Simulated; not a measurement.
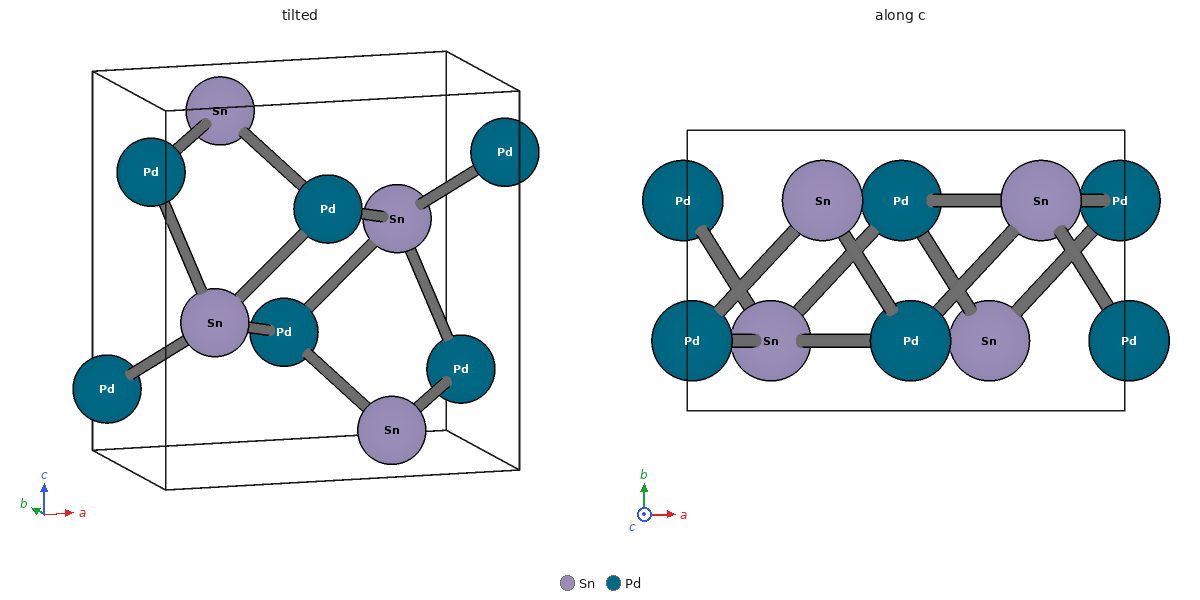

Ball-and-stick representation of a periodic structure, projected slightly off an axis and along the c axis. The wireframe shows the conventional unit cell.

SnPd, space group Pnma (No. 62), a = 6.218 Å, b = 3.990 Å, c = 6.438 Å, α = 90.00°, β = 90.00°, γ = 90.00°. The model was built from a structure as deposited in the Crystallography Open Database. Earlier steps of the study may have refined or changed the cell and positions. It went into a calculation with the program.

This one geometry was computed with an electronic-structure code (DFT, plane waves, PAW) at three levels of theory: PBEsol, PBE and r2SCAN.

**Which level gives the highest pressure at this volume, and what does that say about its equilibrium volume?**

Highest: PBE (0.0 GPa), which points to the largest equilibrium volume. Lowest, with the smallest volume: PBEsol (-5.5 GPa). Levels within 0.5 GPa of each other can't be told apart.

**How does the band gap change with the level of theory?**

All levels give a metal.

**Collect the results in a table.**

| level | cutoff (eV) | k-mesh of the run's cell | gap (eV) | pressure (GPa) |
| --- | --- | --- | --- | --- |
| PBEsol | 420 | 6×10×6 | metal | -5.5 |
| PBE | 420 | 6×10×6 | metal | 0.0 |
| r2SCAN | 500 | 6×10×6 | metal | -3.2 |

Gaps are taken on the k-mesh or band path of each run.

Wall-clock times with 8 atoms in the input: PBEsol single point, 3 min; PBE single point, 3.3 min; r2SCAN single point, 5.3 min. They ran on 2 threads of Arm Neoverse V1. Launch command: `dft run input.yaml --threads 2 --pin off --max-ram 5120MiB --backend cpu --events-out ev --progress --plain --runs-dir out`. The times give a sense of scale, and aren't a controlled comparison. The hosts were shared, and the program was a development build.
